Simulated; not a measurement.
Hf$_{15}$O$_{32}$ (cell with a defect)

Input

```
crystal:
  lattice:
    - [0.0, 7.2086095624, 5.2639672426]
    - [7.2086095624, 0.0, -5.2639672426]
    - [-7.2086095624, 0.0, -5.2639672426]
  atoms:
    - { symbol: Hf, position: [0.7560678443, -0.0013269651, 0.2486730349] }
    - { symbol: Hf, position: [0.25, 0.5013269651, 0.2573948094] }
    - { symbol: Hf, position: [0.25, 0.0073948094, 0.7513269651] }
    - { symbol: Hf, position: [0.75, 0.75, 0.5] }
    - { symbol: Hf, position: [0.75, 0.25, 0.0] }
    - { symbol: Hf, position: [0.25, 0.75, 0.0] }
    - { symbol: Hf, position: [0.7439321557, 0.4926051906, 0.7426051906] }
    - { symbol: Hf, position: [0.5014202192, 0.24611837, 0.2520212748] }
    - { symbol: Hf, position: [-0.0014202192, -0.0053018493, 0.0006010555] }
    - { symbol: Hf, position: [0.4940970952, 0.4979787252, -0.0006010555] }
    - { symbol: Hf, position: [0.5014202192, 0.0020212748, 0.49611837] }
    - { symbol: Hf, position: [-0.0014202192, 0.7506010555, 0.2446981507] }
    - { symbol: Hf, position: [0.0059029048, 0.25388163, 0.7553018493] }
    - { symbol: Hf, position: [0.4940970952, 0.7493989445, 0.7479787252] }
    - { symbol: Hf, position: [0.0059029048, 0.5053018493, 0.50388163] }
    - { symbol: O, position: [0.25, 0.0108196452, 0.518358923], spin: 0.25 }
    - { symbol: O, position: [0.7384462985, 0.7695911816, 0.2739511506] }
    - { symbol: O, position: [0.25, 0.268358923, 0.2608196452], spin: 0.25 }
    - { symbol: O, position: [0.25, 0.7806314694, 0.7781422465] }
    - { symbol: O, position: [0.7615537015, 0.5355048521, 0.5311448831] }
    - { symbol: O, position: [0.7384462985, 0.0239511506, 0.0195911816] }
    - { symbol: O, position: [0.25, 0.5281422465, 0.0306314694] }
    - { symbol: O, position: [0.7615537015, 0.2811448831, 0.7855048521] }
    - { symbol: O, position: [0.5294141259, 0.2357018105, 0.4857018105], spin: 0.25 }
    - { symbol: O, position: [-0.0294141259, 0.9562876846, 0.2062876846], spin: 0.25 }
    - { symbol: O, position: [0.4957405352, 0.4665630711, 0.2235466748] }
    - { symbol: O, position: [0.4957405352, 0.9735466748, 0.7165630711] }
    - { symbol: O, position: [0.0042594648, 0.7278061396, 0.4708225359] }
    - { symbol: O, position: [0.0042594648, 0.2208225359, 0.9778061396] }
    - { symbol: O, position: [0.4927590602, 0.7186462788, 0.9686462788] }
    - { symbol: O, position: [0.0072409398, 0.4758872186, 0.7258872186] }
    - { symbol: O, position: [0.5075392778, 0.4891803548, 0.7391803548], spin: 0.25 }
    - { symbol: O, position: [-0.0075392778, 0.231641077, 0.481641077], spin: 0.25 }
    - { symbol: O, position: [0.504359969, 0.7304088184, 0.4688551169] }
    - { symbol: O, position: [0.504359969, 0.2188551169, 0.9804088184] }
    - { symbol: O, position: [-0.004359969, 0.9644951479, 0.7260488494] }
    - { symbol: O, position: [-0.004359969, 0.4760488494, 0.2144951479] }
    - { symbol: O, position: [0.502489223, 0.9718577535, 0.2218577535] }
    - { symbol: O, position: [-0.002489223, 0.7193685306, 0.9693685306] }
    - { symbol: O, position: [0.25, 0.2642981895, 0.7937123154], spin: 0.25 }
    - { symbol: O, position: [0.7569836037, 0.0334369289, 0.5291774641] }
    - { symbol: O, position: [0.25, 0.5437123154, 0.5142981895], spin: 0.25 }
    - { symbol: O, position: [0.25, 0.0241127814, 0.0313537212] }
    - { symbol: O, position: [0.7430163963, 0.7721938604, 0.7764533252] }
    - { symbol: O, position: [0.7569836037, 0.2791774641, 0.2834369289] }
    - { symbol: O, position: [0.25, 0.7813537212, 0.2741127814] }
    - { symbol: O, position: [0.7430163963, 0.5264533252, 0.0221938604] }
  host:
    lattice:
      - [3.6043047812, 0.0, 0.0]
      - [0.0, 3.6043047812, 0.0]
      - [0.0, 0.0, 5.2639672426]
    atoms:
      - { symbol: Hf, position: [0.5, 0.5, 0.5] }
      - { symbol: Hf, position: [0.0, 0.0, 0.0] }
      - { symbol: O, position: [0.0, 0.5, 0.6932520961] }
      - { symbol: O, position: [0.5, 0.0, 0.8067479039] }
      - { symbol: O, position: [0.5, 0.0, 0.3067479039] }
      - { symbol: O, position: [0.0, 0.5, 0.1932520961] }
basis:
  ecutwfc: 420
  xc_grid: 2
kpoints:
  mp_grid: { grid: [2, 2, 2], shift: [0.5, 0.5, 0.5] }
hamiltonian:
  xc: pbe
scf:
  occupations: { method: gaussian, width: 0.01 }
output:
  forces: true
  stress: false
  eigenvalues: true
  populations: true
  charged_corrections: { defect_position: [0.25, 0.25, 0.5] }
  write_density: true
  write_potential: true
  elf: true
  volumetric_format: npy
magnetization:
  spin_polarized: true
relax:
  adjacent_minimum: "off"
  f_tol: 0.025
  max_steps: 45
```

Run with:

```sh
dft run input.yaml --threads 4 --pin off --max-ram 10240MiB --backend cpu --events-out ev --progress --plain --runs-dir out
```

Spin-polarised.

Level of theory: DFT PBE, scalar-relativistic, plane waves, PAW.

The density is the valence pseudo-density of a PAW calculation; it isn't the true density close to the nuclei.

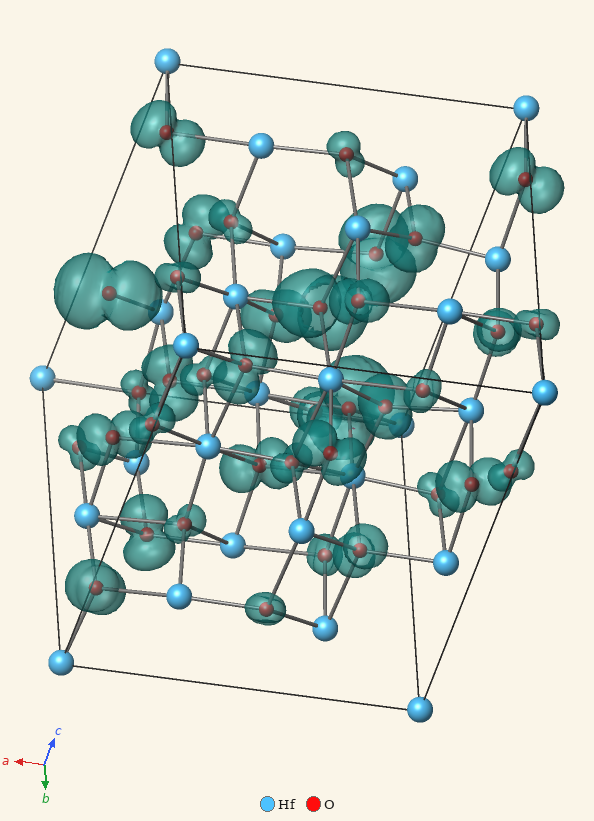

Figure 1. Isosurfaces of the spin density (up minus down) at +0.015 (teal) and −0.015 e/Å³ (pink), seen at an oblique angle. Sticks mark near contacts.

Q: Where is the spin, and how is it ordered?

A: The largest spin moments sit on O: +0.6 μB (×4) in one cell of 47 atoms, with smaller moments on other sites: O (up to +0.09 μB): parallel main moments (a ferromagnetic arrangement) in this solution. The cell of the calculation (47 atoms) carries 4.0 μB of net spin moment.

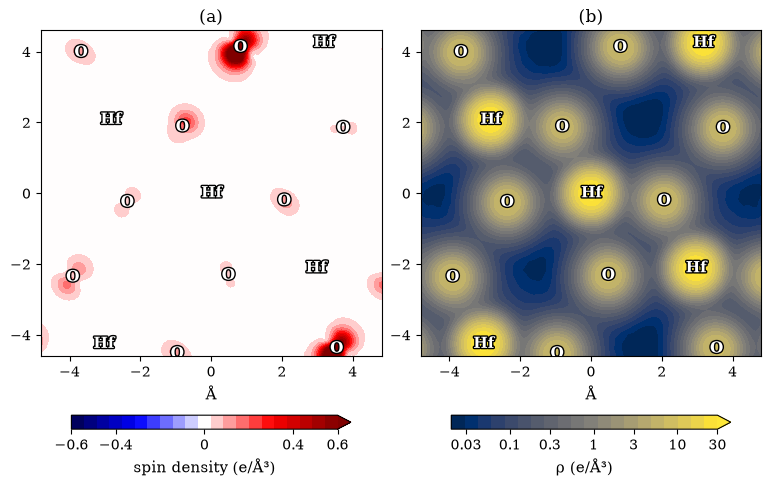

Figure 2. (a) magnetisation density (up minus down); (b) valence electron density on the (100) plane of the calculation cell.

Q: What does the map show?

A: The section cuts through Hf and O sites. Hf–O (2.05 Å): ρ is about 0.85 e/Å³ halfway. Hf–O (2.07 Å): ρ is about 0.8 e/Å³ halfway. Hf–O (2.37 Å): ρ at the midpoint is about 0.35 e/Å³. Between the atoms the lowest density in this plane is 0.02 e/Å³.

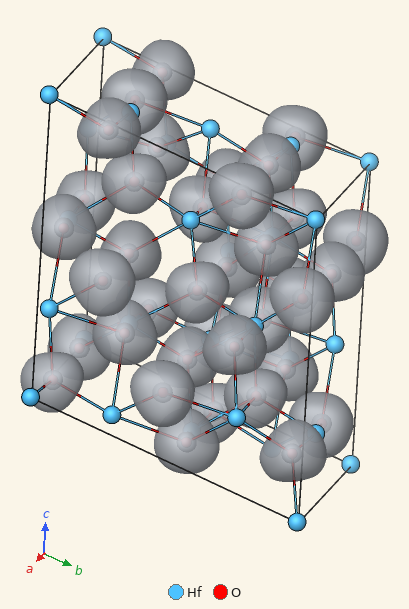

Figure 3. Isosurface of the ELF at 0.6 (grey), seen slightly off an axis. Only the valence region is drawn (cores and ρ < 0.01 e/Å³ removed). Sticks mark near contacts.

Q: Identify the bonds, lone pairs and shells in this picture.

A: At this value the surface marks out 32 regions wrapped around O (the valence shell of each), counted in one cell of 47 atoms. Regions shared between cells count once. Profiles from the grid: Hf–O (2.05 Å): the ELF peaks at about 0.85 in the valence shell of O, 0.6 Å from its nucleus, and drops to about 0.20 between the two atoms (no shared electron pair shows on this line). Hf–O (2.09 Å): the ELF peaks at about 0.85 in the valence shell of O, 0.6 Å from its nucleus, and drops to about 0.20 between the two atoms: no localised pair shows between them.

Time and hardware: the PBE relaxation behind this (47 atoms in its input) took 2.1 min on 4 threads of virtual AMD Turin (Zen 5), with a peak memory of 3.9 GiB. The machine was shared, so the time is rough. The program was a development build.
